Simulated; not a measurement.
Given this structure:

```
Re
1.0
     4.04875    0.00000    0.00000
     0.00000    4.04875    0.00000
     0.00000    0.00000    4.04875
Re
4
Direct
  0.00000 0.00000 0.00000
  0.00000 0.50000 0.50000
  0.50000 0.00000 0.50000
  0.50000 0.50000 0.00000
```

Summarise the structure in words.

The element is rhenium. It belongs to space group Fm-3m (No. 225) and has a face-centred cubic lattice. Prototype: face-centred cubic (Cu type). The cell holds four atoms. Each Re atom is coordinated by twelve Re in a cuboctahedral arrangement at 2.86 Å. The bonds build a three-dimensional framework.

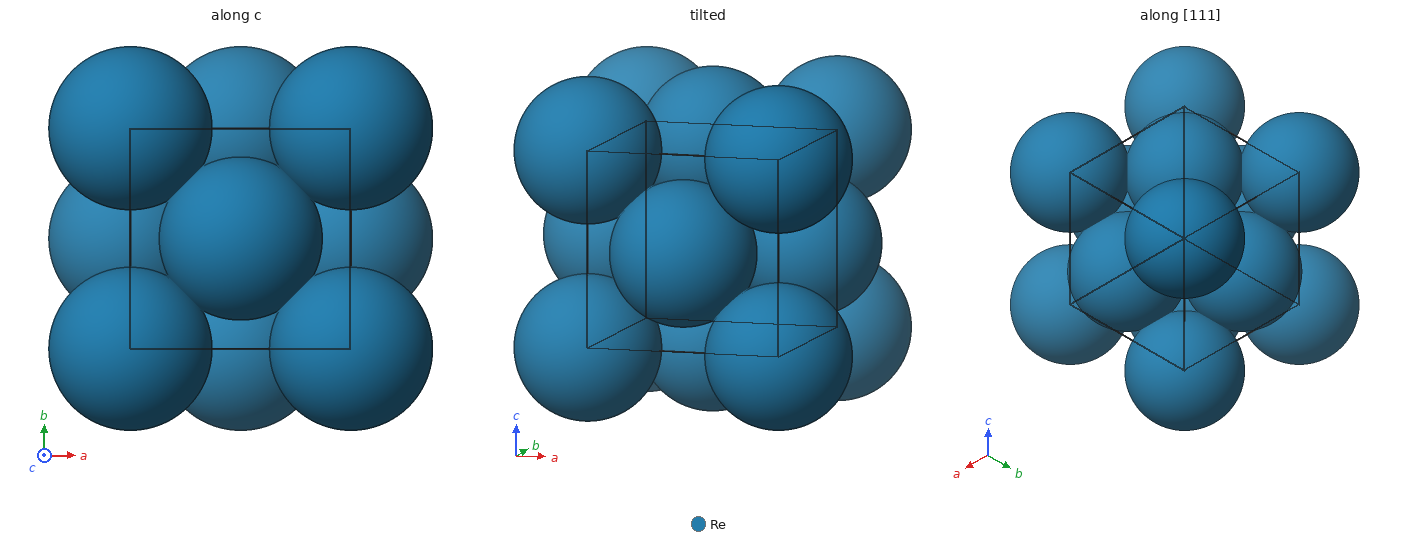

Drawn in the space-filling manner and seen along the c axis, slightly off an axis and along [111]. The frame is the conventional unit cell; atoms at its boundary are shown with their periodic copies. Colours: rhenium blue.

The structure was taken from a structure as deposited in the Crystallography Open Database. The cell was then strained or its atoms displaced on purpose. The program was used for an electronic-structure calculation on it.

At this level of theory the run's own cell isn't at rest (stretched, at -35 GPa), so its distances can differ from those at equilibrium, the more so the softer the solid.

Cost: the r2SCAN single point behind this needed 9.6 s on one thread of Arm Neoverse V1, with a peak memory of 0.39 GiB. Launch command: `dft run input.yaml --threads 1 --pin off --max-ram 2560MiB --backend cpu --events-out ev --progress --plain --runs-dir out`. The host was shared, so the time is rough. The program was a development build.
